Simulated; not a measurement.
# SnO2: what the fields show

```
Sn O
1.0
     3.21157    0.00000    0.00000
    -1.60579    2.78130    0.00000
     0.00000    0.00000   10.34276
Sn O
2 4
Direct
  0.00000 0.00000 0.50000
  0.00000 0.00000 0.00000
  0.66667 0.33333 0.40187
  0.66667 0.33333 0.09813
  0.33333 0.66667 0.59813
  0.33333 0.66667 0.90187
```

Space group P6₃/mmc; a cell that goes back to a database of computed crystals (as listed there, or changed since), not necessarily the ambient phase.

Theory: DFT PBE+D3(BJ), scalar-relativistic, plane waves, PAW.

Core electrons are frozen (PAW), and the valence fields are smoothed inside the atomic spheres.

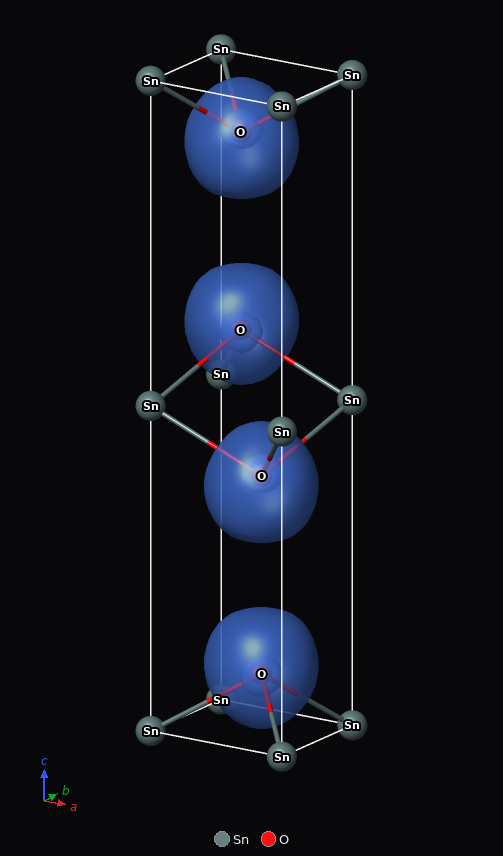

Figure 1. Isosurface of the electron localisation function at 0.65 (blue), seen slightly off an axis. Only the valence region is drawn (cores and ρ < 0.01 e/Å³ removed). Sticks mark near contacts.

Describe the localisation domains.

At this value the surface marks out four regions wrapped around O (the valence shell of each), counted in one cell of 6 atoms. Any copies at cell faces, edges or corners count once. Profiles from the grid: Sn–O (2.11 Å): the ELF peaks at about 0.80 in the valence shell of O, 0.6 Å from its nucleus, and is about 0.25 at the midpoint; no shared electron pair shows on this line.

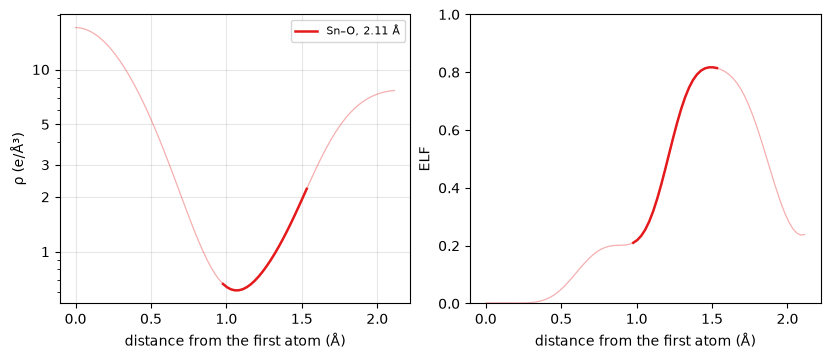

Figure 2. Valence pseudo-density and ELF along straight lines between neighbouring atoms. Thin, pale parts lie inside the atomic spheres.

What can be read from the curves?

Sn–O (2.11 Å): ρ at the midpoint is about 0.61 e/Å³; the ELF peaks at about 0.80 in the valence shell of O, 0.6 Å from its nucleus, and is about 0.25 at the midpoint (no localised pair shows between them).

Metal or insulator at this level of theory?

It is gapped, with a Kohn–Sham gap of 2.1 eV on the k-point mesh, an upper bound to the gap of this method.

The PBE+D3(BJ) cell relaxation behind this (6 atoms in its input) took 1.7 min on one thread of Arm Neoverse V1, with a peak memory of 0.45 GiB. Command: `dft run input.yaml --threads 1 --pin off --max-ram 2560MiB --backend cpu --events-out ev --progress --plain --runs-dir out`. The host was shared, and the program was a development build.
